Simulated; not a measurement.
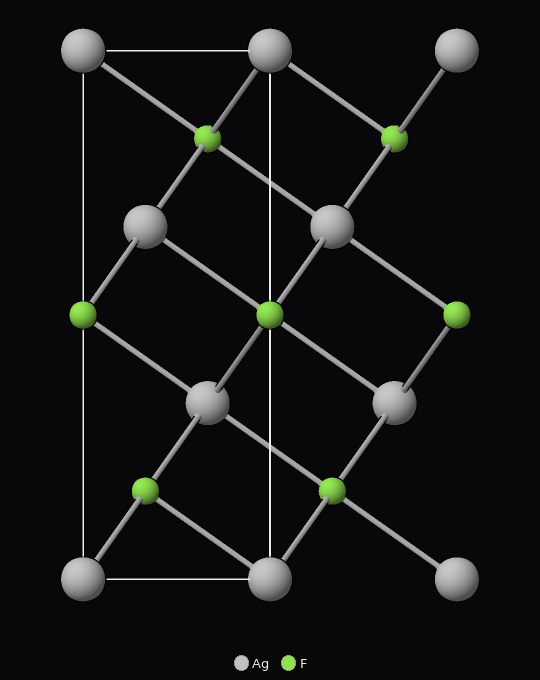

The picture looks along a close-packed row of the hexagonal mesh; [111] points upwards. Every atom sits on one of the three columns of the mesh; call them A, B, C in the order in which they first turn up. The box is the hexagonal cell of the face-centred cubic lattice. The sequence starts with the first layer at or above the cell's origin.

The compound is AgF, taken as the end point of a relaxation with DFT, r2SCAN+rVV10, plane waves, PAW.

List the layers of one repeat.

Answer. Ag(A) – F(B) – Ag(C) – F(A) – Ag(B) – F(C) (six layers in 8.46 Å).

How are the F layers alone stacked?

Answer. F layers alone: BAC, the cubic close-packed type.

Which positions between or in the F layers do the other atoms fill?

Answer. Ag: three octahedral sites in each hexagonal cell.

Cost: the r2SCAN+rVV10 relaxation behind this (2 atoms in its input) took 7.4 s of wall time on 2 threads (processor not recorded). The program was a development build.
